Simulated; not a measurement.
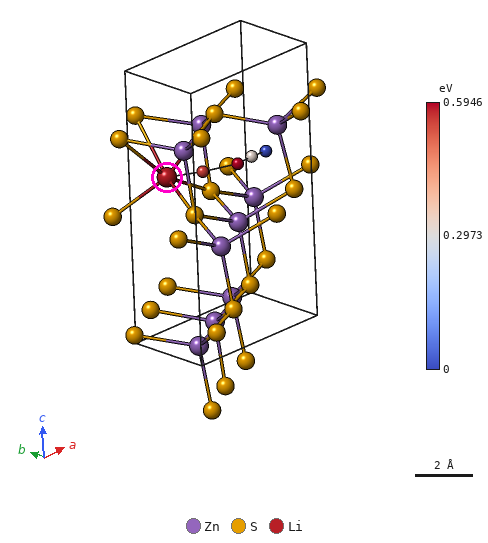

A nudged-elastic-band calculation for a defect cell of composition LiZn$_{9}$S$_{9}$ (cell charge +1) (19 atoms in the cell). Images are numbered from 0 (start) to 4 (end). The start is drawn whole; smaller spheres mark the moving atoms (Li) in the later images, joined by lines and coloured by the energy of the image relative to the start. Style: ball-and-stick. Shown: the reduced simulation cell (origin moved), slightly off an axis. The moving atom is ringed, with any periodic copies. Lengths and directions refer to the drawn axes. Bonds to atoms that aren't drawn are left out.

All numbers below come from DFT PBE, scalar-relativistic, plane waves, PAW. Set-up: plane-wave cutoff 420 eV; k-point mesh 2 × 2 × 2; Gaussian smearing 0.02 eV; 3 movable images; climbing image.

Q: What moves, how far, and at what cost in energy?

A: The Li atom travels furthest, 3.85 Å from end to end, along [2 −1 0], on a path that bends up to 0.75 Å away from the straight line. At the highest image its nearest neighbour (S) is 2.20 Å away, against 2.47 Å at the start, and the surrounding atoms stand up to 0.28 Å off the mean of their end positions. The two ends have the same energy, and the highest point, image 2, lies 0.59 eV above the start. The band converged in 12 iterations. The largest component of the band force went from 12 to 0.012 eV/Å. The climbing image converged on the top of the path. Its curvatures weren't checked.

Limits of the set-up: the periodic images lie only 6.7 Å apart, so the values are limited by the cell's size; the cell is charged, on a uniform background, and energies carry no finite-size correction.

The run took 63 s on 4 threads of AMD EPYC 9R45 96-Core Processor (Zen 5), on a shared host, peak memory 1.9 GiB.
